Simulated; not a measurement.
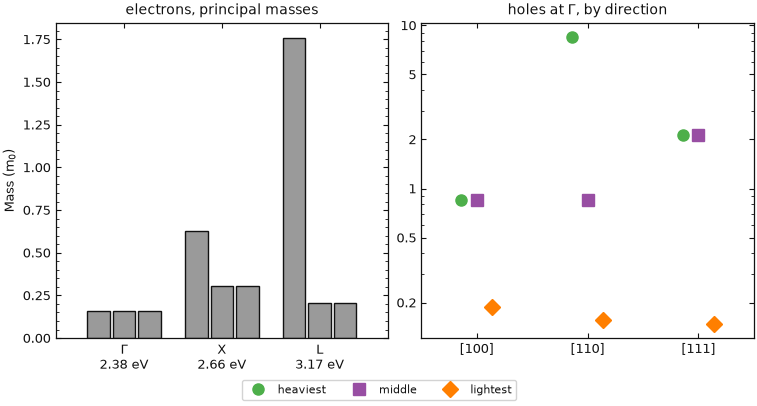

Effective masses at the band extrema of zincblende MgTe, space group F-43m (No. 216), 2 atoms in the primitive cell, in a cell relaxed beforehand (cubic a = 6.370 Å), in units of the free-electron mass, from finite differences of the levels. Left, the three principal masses of each conduction valley, with its energy above the valence top; right, the masses of the bands that meet at the valence top.

Method: LDA, built-in PAW set, no spin polarisation, no spin-orbit coupling, 8×8×8 k mesh, 420 eV cutoff.

Question: What are the masses of the lowest valley?

Answer: It lies at Γ, 2.38 eV above the valence top, and is isotropic with m* = 0.161.

Question: How do the hole masses depend on direction?

Answer: Along [100] 0.853, 0.853 and 0.188; along [110] 8.49, 0.852 and 0.157; along [111] 2.13, 2.13 and 0.148.

```csv
valley,energy (eV),valleys,m1,m2,m3
Γ,2.38,1,0.161,0.161,0.161
X,2.66,3,0.625,0.307,0.307
L,3.17,4,1.76,0.204,0.204
```

Spin-orbit coupling is left out, which matters for Te. The PAW data sets were made with another functional. LDA, GGA and most meta-GGA functionals understate gaps. The usual form of MgTe is wurtzite or NiAs-type. Without spin-orbit coupling the bands that meet at the top aren't the heavy and light holes of experiment. An understated gap makes light masses too light.

Time and hardware: the run behind this (2 atoms in its input) took 8.8 s on one thread of Arm Neoverse V1, with a peak memory of 0.28 GiB. Launch command: `dft run input.yaml --threads 1 --pin off --max-ram 3072MiB --backend cpu --events-out ev --progress --plain --runs-dir out`. The host was shared, so the time is rough. The program was a development build.
